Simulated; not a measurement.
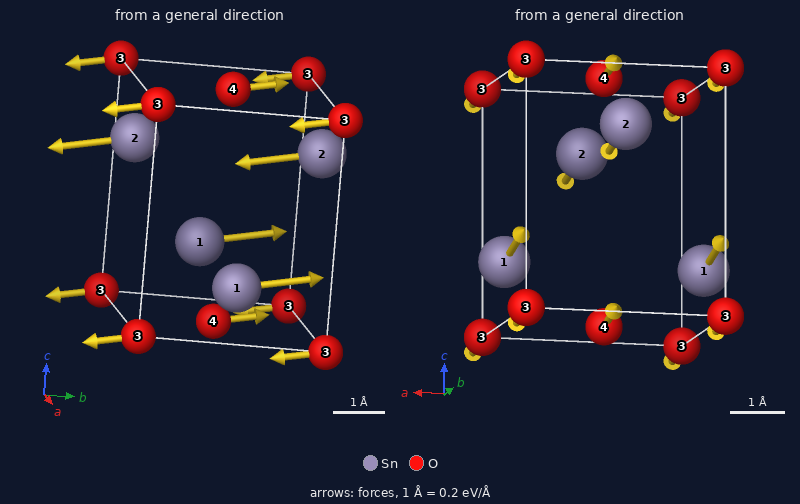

The figure gives a spheres-only picture of the atoms, viewed from two general directions. Atoms at the boundary of the simulation cell (the box) are drawn once for each face, edge or corner they touch. The arrows are the computed forces on the atoms.

System: SnO. The numbers come from DFT PBE+D3(BJ), scalar-relativistic, plane waves, PAW, using plane-wave cutoff 420 eV, Brillouin-zone sampling on a 12×12×10 mesh, Gaussian smearing of 0.15 eV, no spin polarisation.

**Do the forces show a relaxed structure?**

No. The atoms still feel forces of up to about 0.26 eV/Å, far above a usual threshold of 0.01 to 0.03 eV/Å.

**Which atom carries the strongest force?**

Sn1 and Sn2, about 0.26 eV/Å.

**On average, how strongly is each element pushed?**

Mean magnitudes: about Sn 0.26 eV/Å, O 0.16 eV/Å.

The structure was taken from a structure as deposited in the Crystallography Open Database. The cell was then strained or its atoms displaced on purpose. It was the input of a calculation with the program.

Timing: a run of the PBE+D3(BJ) single point behind this (4 atoms in its input) took 30 s of wall time on one thread of Arm Neoverse V2, with a peak memory of 0.73 GiB. The host was shared, so the time is rough. The program was a development build.
